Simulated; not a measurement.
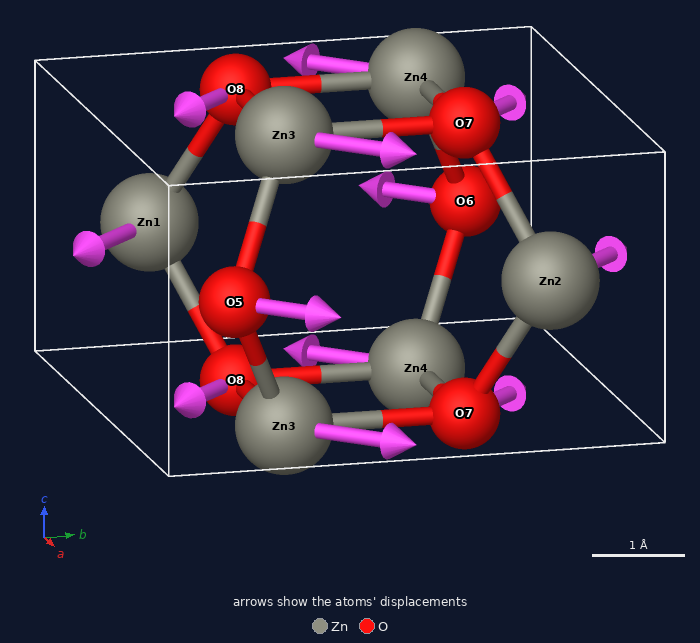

The lowest optical mode of crystalline ZnO, space group P4₂/mnm (No. 136), at the zone centre. The pink arrows are the displacements of the atoms (eigenvector over the root of the mass), of arbitrary overall length and sign. A ball-and-stick model of the cell of the calculation, seen slightly off an axis.

The calculation used an electronic-structure code, DFT PBE, scalar-relativistic, plane waves, PAW.

Input file:
```yaml
crystal:
  lattice:
    - [5.6084659024, 0.0, 0.0]
    - [0.0, 5.6084659024, 0.0]
    - [0.0, 0.0, 3.2791201899]
  atoms:
    - { symbol: Zn, position: [0.1816771468, 0.1816771468, 0.5] }
    - { symbol: Zn, position: [0.8183228532, 0.8183228532, 0.5] }
    - { symbol: Zn, position: [0.6816771468, 0.3183228532, 0.0] }
    - { symbol: Zn, position: [0.3183228532, 0.6816771468, 0.0] }
    - { symbol: O, position: [0.8184281441, 0.1815718559, 0.5] }
    - { symbol: O, position: [0.1815718559, 0.8184281441, 0.5] }
    - { symbol: O, position: [0.6815718559, 0.6815718559, 0.0] }
    - { symbol: O, position: [0.3184281441, 0.3184281441, 0.0] }
basis:
  ecutwfc: 420
kpoints:
  mp_grid: { grid: [6, 6, 8] }
hamiltonian:
  xc: pbe
scf:
  occupations: { method: gaussian, width: 0.05 }
output:
  eigenvalues: true
phonons:
  method: fd
  supercell: [1, 1, 1]
  amplitude: 0.02
  eigenvectors: true
  dielectric: false
```

Launched with:
```bash
dft run input.yaml --threads 2 --pin off --max-ram 5120MiB --backend cpu --events-out ev --progress --plain --runs-dir out
```

Frequencies are those without the non-analytic (LO–TO) term.

Question: Is this crystal at a minimum with respect to the drawn distortion?

Answer: Yes: this softest mode has a real frequency, and so have all others here. That speaks for this wave vector alone: the rest of the zone wasn't checked in this run. This is the B₁g mode at 53 cm⁻¹, the lowest optical level, Raman-active by symmetry. Atoms of one kind move against one another, with no net shift of any sublattice; it mainly bends the O–Zn bonds; the kinetic energy is shared as Zn 86 %, O 14 %.

Run time: the PBE phonon run behind this took 2 min of wall time on 2 threads of Arm Neoverse V2, with a peak memory of 0.76 GiB. The host was shared with other jobs. The program was a development build.
